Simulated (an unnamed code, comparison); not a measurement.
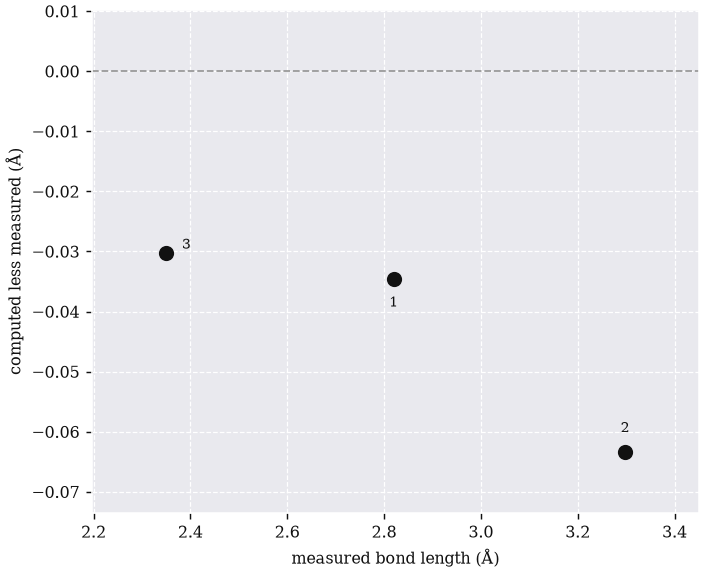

The picture above shows the comparison of calculated and measured values of the bond length for Bi₂OS₂, space group P4/nmm (No. 129). The deviations are plotted against the measured values. Points: 1 = Bi1(c)-S1(c) no.4; 2 = Bi1(c)-S1(c) no.7; 3 = Bi2(c)-O no.1.

How it was computed, with the unnamed code: density functional and related methods for the ideal system with static nuclei, beside a published experiment.

| setting | value |
| --- | --- |
| measurement temperature | 300 K |
| method | LDA |
| wave cutoff | 420 eV |
| k mesh | 8x8x2 |

The measurement: synchrotron powder XRD, Rietveld; powder.

Question: How well does the calculation follow the measurement?

Answer: The mean deviation, computed less measured, is −0.043 Å and the mean absolute deviation 0.043 Å; every computed value is too low.

Question: Which value is missed most?

Answer: The largest miss is that of Bi1(c)-S1(c) no.7: 3.235 computed against 3.298 Å measured.

Note: about the measurement of Bi1(c)-S1(c) no.4: powder contains 5.5 mass% Bi2S3 and 5.4 mass% Bi as impurities; same bond, the four in-plane S neighbours of Bi in the BiS layer; about the measurement of Bi1(c)-S1(c) no.7: powder contains 5.5 mass% Bi2S3 and 5.4 mass% Bi as impurities; same distance, from Bi to the single S1 in the facing BiS plane; about the measurement of Bi2(c)-O no.1: powder contains 5.5 mass% Bi2S3 and 5.4 mass% Bi as impurities; same bond, the four equal Bi–O contacts in the oxide layer.

Notes kept with the whole set of runs made for this paper; some concern runs or levels that aren't shown here:
- Levels not marked +SOC leave out spin-orbit coupling, which matters for the bands of elements this heavy.
- Cells, moduli and phonons were computed without spin-orbit coupling.
- Plain PBE (with or without D3, U or spin-orbit coupling) is not among the levels shown.
- r2SCAN is not among the levels shown.

Timing: 7 of the runs behind this (unnamed code; inputs of 10 atoms) took 3 s to 5.3 min of wall time each (median 66 s), on 4 threads of various Arm Neoverse and Intel Xeon processors. Of these: LDA single point (2 runs), 3 to 56 s each; LDA cell relaxation, 66 s. Launch command: `dft run input.yaml --threads 4 --pin off --max-ram 10240MiB --backend cpu --events-out ev --progress --plain --runs-dir out`. Each time covers all that its run computed. The hosts were shared, so the times are rough. The unnamed code was a development build.
